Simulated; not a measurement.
ScPt₃ (space group Pm-3m, No. 221). Coordinates: the input geometry of an electronic-structure calculation (not necessarily at equilibrium).

```
Sc Pt
1.0
     3.98424    0.00000    0.00000
     0.00000    3.98424    0.00000
     0.00000    0.00000    3.98424
Sc Pt
1 3
Cartesian
  0.0000 0.0000 0.0000
  1.9921 1.9921 0.0000
  1.9921 0.0000 1.9921
  0.0000 1.9921 1.9921
```

Bonds are taken as Pt–Pt below 3.2 Å; Sc is left out of the net, as the electropositive filling of the structure; no other contact counts. Atoms with one bond or none are removed and atoms with two bonds are replaced by edges, until no such atom is left.

What net does this leave?

The result is a uninodal 8-connected, three-periodic net: Pt is an 8-connected node. It is the reo net, known from the oxygen array of ReO3. It is a single net, without interpenetration.

```
node  links  point symbol        coordination sequence
  Pt      8   3⁸·4⁸·5⁸·6⁴  8 30 68 126 180 286 348 510
```

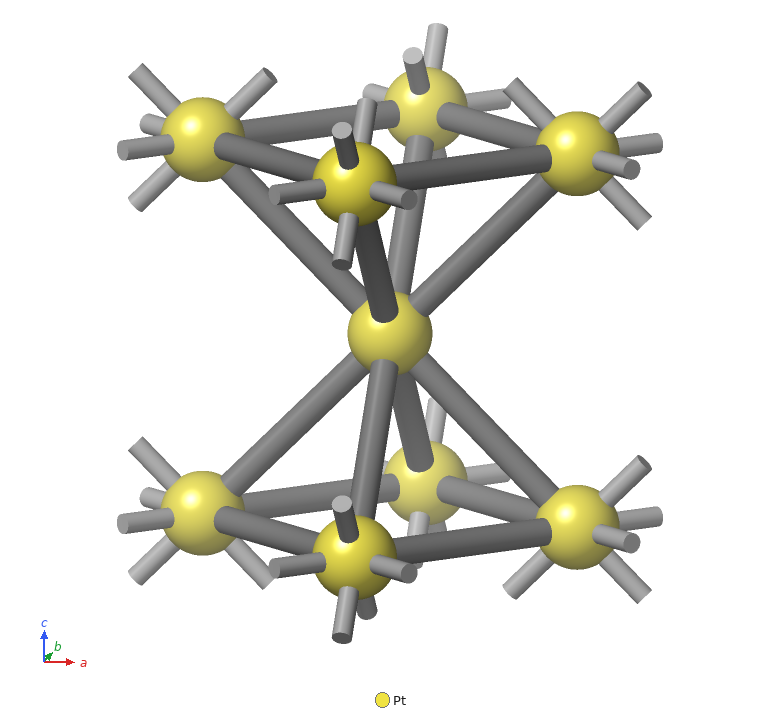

Nodes are coloured by topological kind. Edges to nodes outside the piece are drawn as stubs.

Run time: the run behind this (4 atoms in its input) took 3.7 min on one thread of Arm Neoverse V1, with a peak memory of 0.82 GiB. The command was `dft run input.yaml --threads 1 --pin off --max-ram 4096MiB --backend cpu --events-out ev --progress --plain --runs-dir out`. The host was shared with other jobs. The program was a development build.
